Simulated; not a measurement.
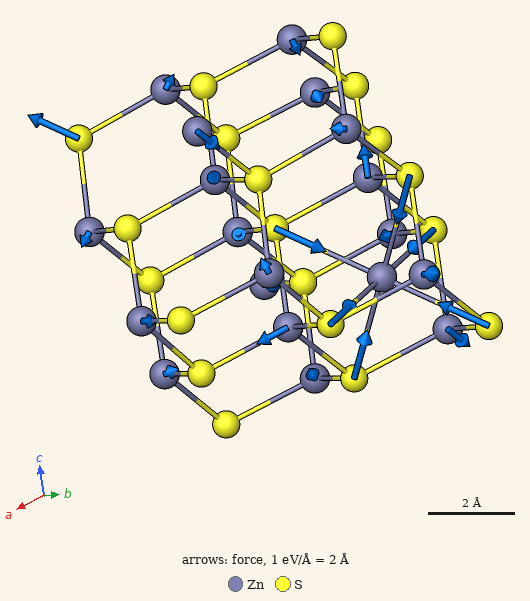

Starting geometry of a defect cell of composition Zn17S16 (cell charge +1) with the computed forces as blue arrows. Style: ball-and-stick. Shown: the atoms within 5.8 Å of the atom that moves most (axes of the cell of the calculation), from a free direction.

Case: Zn interstitial, charge +1, atoms relaxed at the host's cell.

These are results of DFT PBE, scalar-relativistic, plane waves, PAW, not measurements. Settings: plane-wave cutoff 420 eV; k-point mesh 2 × 2 × 2; occupations gaussian; smearing width 0.01 eV; mesh shifted by (0.5, 0.5, 0.5); collinear spin; atoms relaxed in a fixed cell; force threshold 0.025 eV/Å; at most 45 steps.

Is this structure relaxed? If not, where do the atoms go?

It isn't relaxed: the largest force vector, on S atoms, is 0.69 eV/Å. The final displacements follow the starting forces only in part (cosine between the two patterns 0.82). The largest moves, 0.085 Å, are those of S atoms. Largest moves by element: S 0.085 Å, Zn 0.060 Å. The lattice vectors keep their values. Some distances before and after: S–Zn 2.839 → 2.754 Å, S–Zn 2.320 → 2.351 Å, S–Zn 2.293 → 2.266 Å, S–Zn 2.465 → 2.440 Å. Among the angles between lasting bonds that change: Zn–S–Zn 110.3° → 116.2°, S–Zn–S 109.1° → 105.9°, Zn–S–Zn 112.3° → 109.3°. Over 2 accepted moves (3 points after the start) the energy falls by 0.216 eV per cell of the calculation. Largest force component: 0.69 eV/Å at the start, 0.017 eV/Å at the end. 1 step only repeated the SCF at the same geometry. The run took 2 min on 4 threads of Arm Neoverse V1 (shared host), peak memory 2.4 GiB.

Limits of the set-up: the cell is charged, on a uniform background, and energies carry no finite-size correction.
